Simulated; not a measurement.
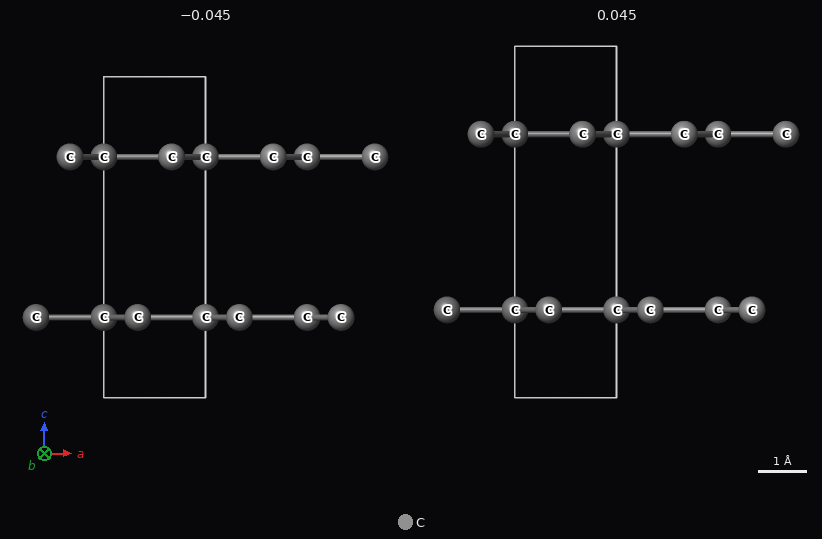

Solid C (set up in P6_3/mmc), under strain along c alone (the other axes held, atoms fixed by symmetry), with energies (extrapolated to zero smearing) counted from the relaxed crystal, which is the row at zero. The picture shows the first and the last member. Style: ball-and-stick. Shown: the cell of the calculation, repeated 2 × 1 × 1 with one cell outlined, along the b axis.

Computed with an electronic-structure code: DFT r2SCAN, scalar-relativistic, plane waves, PAW. (plane-wave cutoff 500 eV; k-point mesh 24 × 24 × 8; occupations gaussian; smearing width 0.1 eV; no spin polarisation)

```json
{"strain": "−0.045", "energy (meV/atom)": "1.80", "a (Å)": "2.456", "c (Å)": "6.720"}
{"strain": "−0.03", "energy (meV/atom)": "?", "a (Å)": "?", "c (Å)": "?"}
{"strain": "−0.015", "energy (meV/atom)": "0.21", "a (Å)": "2.456", "c (Å)": "6.931"}
{"strain": "0.0", "energy (meV/atom)": "0.00", "a (Å)": "2.456", "c (Å)": "7.036"}
{"strain": "0.015", "energy (meV/atom)": "0.08", "a (Å)": "2.456", "c (Å)": "7.142"}
{"strain": "0.03", "energy (meV/atom)": "0.39", "a (Å)": "2.456", "c (Å)": "7.248"}
{"strain": "0.045", "energy (meV/atom)": "0.87", "a (Å)": "2.456", "c (Å)": "7.353"}
```

Estimate the missing row from the others, and compare with the calculation.

A parabola through three neighbouring rows (−0.045, −0.015, 0.0) gives, with Lagrange weights, (0.3333)(1.80) + (1.0000)(0.21) + (−0.3333)(0.00) = 0.81 meV/atom. The calculation gives 0.78 meV/atom (a = 2.456 Å, c = 6.825 Å). The estimate is 0.03 meV/atom too high.

The whole series:

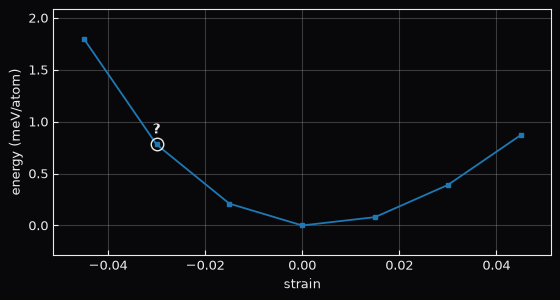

Limits of the set-up: without a dispersion correction the spacing of layers or molecules that only dispersion holds together is unreliable.

Timing: 7 of the runs behind this (r2SCAN single point; inputs of 4 atoms) took 15 to 23 s of wall time each (median 22 s), on one thread of Intel Xeon Platinum 8259CL (Skylake/Cascade Lake). Launch command: `dft run input.yaml --threads 1 --pin off --max-ram 2560MiB --backend cpu --events-out ev --progress --plain --runs-dir out`. The hosts were shared with other jobs. The program was a development build.
